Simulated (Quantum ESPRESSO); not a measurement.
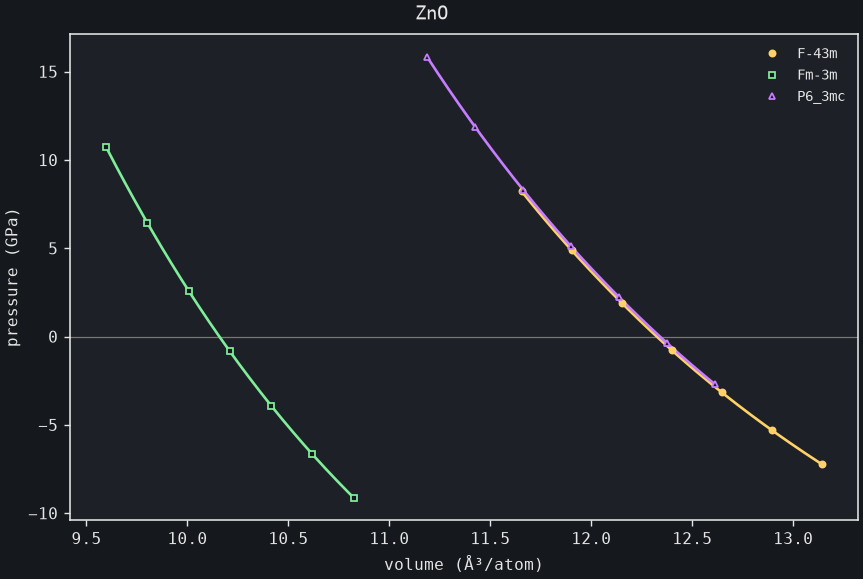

The plot gives the computed pressure against volume, with one curve for each structure, for ZnO.

Method: plane-wave DFT, no spin polarisation; energies at scaled volumes of the given cell, shape and fractions fixed, counted from the fit's minimum, third-order Birch-Murnaghan fit (Quantum ESPRESSO 7.5). Level: PBE.

- occupations: Fermi–Dirac
- smearing width: 0.05 eV
- potentials: SSSP 1.3 efficiency PBE
- wave cutoff: 748.3 eV
- density cutoff: 5987 eV

Settings that differ: F-43m: k mesh 10×10×10; Fm-3m: k mesh 11×11×11; P6_3mc: k mesh 9×9×5.

Q: For F-43m: how does the pressure vary with volume?

A: It falls from 8.23 GPa at volume 11.65 Å³/atom to −7.23 GPa at 13.14 Å³/atom, and changes sign near 12.33 Å³/atom.

Q: For Fm-3m: read off the course of the pressure.

A: It falls from 10.72 GPa at volume 9.60 Å³/atom to −9.12 GPa at 10.82 Å³/atom, and changes sign near 10.16 Å³/atom.

Q: For P6_3mc: how does the pressure vary with volume?

A: It falls from 15.86 GPa at volume 11.19 Å³/atom to −2.71 GPa at 12.61 Å³/atom, and changes sign near 12.34 Å³/atom.

Run times: 3 timed runs behind this (PBE equation of state; inputs of 2 to 4 atoms) took 1.8 to 5.5 min of wall time each, on one thread of various Arm Neoverse and Intel Xeon processors. Launch command: `OMP_NUM_THREADS=1 pw.x -in pw.in > pw.out`. The hosts were shared with other jobs.
